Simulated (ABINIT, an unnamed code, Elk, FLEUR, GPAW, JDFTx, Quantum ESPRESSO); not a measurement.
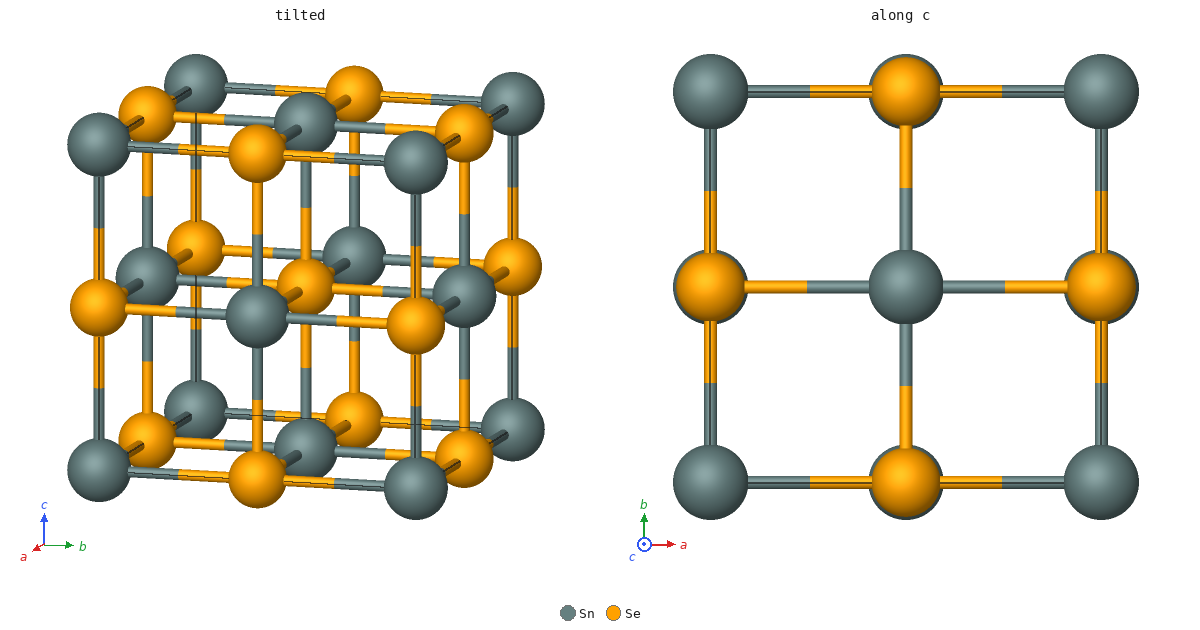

SnSe, rock salt (NaCl type), space group Fm-3m (No. 225), a = 6.020 Å, b = 6.020 Å, c = 6.020 Å, α = 90.00°, β = 90.00°, γ = 90.00° (27.27 Å³/atom). The crystal in a ball-and-stick representation, seen slightly off an axis and along the c axis. One conventional unit cell is outlined, and atoms on its boundary appear in each equivalent place. The cell is a structure as deposited in the Crystallography Open Database. Other forms of this composition are known.

The cell was scaled uniformly, at fixed shape and fractional positions, in eight programs or potential sets. Alike in all runs: functional PBE; k mesh 8 × 8 × 8 on the run's cell of 2 atoms; occupations fermi-dirac, width 0.05 eV; no spin polarisation; no spin-orbit coupling.

Energies from unnamed-code LAPW (all-electron):

| volume (Å³/atom) | E − E(lowest point) (meV/atom) |
| --- | --- |
| 25.635 | 28.77 |
| 26.180 | 15.36 |
| 26.725 | 6.38 |
| 27.271 | 1.40 |
| 27.816 | 0.00 |
| 28.362 | 1.83 |
| 28.907 | 6.58 |

Q: What equilibrium volume and bulk modulus do these points give?

A: V0 = 27.77 Å³/atom (a0 = 6.057 Å), B0 = 48.7 GPa and B0′ = 4.3. V0 lies 1.8 % above the volume of the cell as given.

The same fit in all programs:

```tsv
program	V0 (Å³/atom)	a0 (Å)	B0 (GPa)	B0′
unnamed-code LAPW (all-electron)	27.77	6.057	48.7	4.3
FLEUR (all-electron)	27.78	6.057	48.8	4.3
Quantum ESPRESSO (SSSP 1.3 efficiency)	?	?	?	?
ABINIT (JTH PAW PBE v2.0)	27.76	6.056	47.4	5.1
unnamed code (unnamed-code PAW soft_1)	27.77	6.056	48.7	4.3
JDFTx (PseudoDojo 0.5 standard)	27.78	6.057	48.7	4.5
Elk (all-electron)	27.77	6.057	48.8	4.2
GPAW (PAW data 1.2.1)	27.69	6.051	48.8	4.4
```

Q: Estimate the row of Quantum ESPRESSO (SSSP 1.3 efficiency).

A: V0 = 27.78 Å³/atom, a0 = 6.057 Å, B0 = 48.8 GPa and B0′ = 4.3. The other rows span 27.69 to 27.78 Å³/atom and 47.4 to 48.8 GPa.

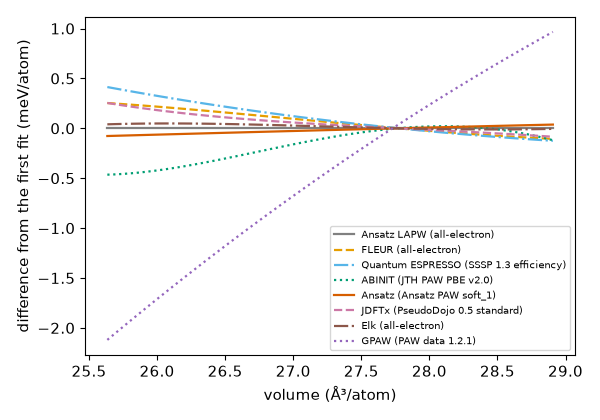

Each fitted curve, counted from its own minimum, less that of unnamed-code LAPW (all-electron). With one functional throughout, the spread comes from potentials, basis sets and numerical settings; B0′ is uncertain by a few tenths over so narrow a range. That of ABINIT (JTH PAW PBE v2.0) lies further off, for reasons not traced.

Wall times with 2 atoms in the input: PBE equation of state in the unnamed code (2 runs), 9 to 57 s each on one thread. They ran on various Arm Neoverse and Intel Xeon processors. The hosts were shared, and the unnamed code was a development build. Quantum ESPRESSO was version 7.5.
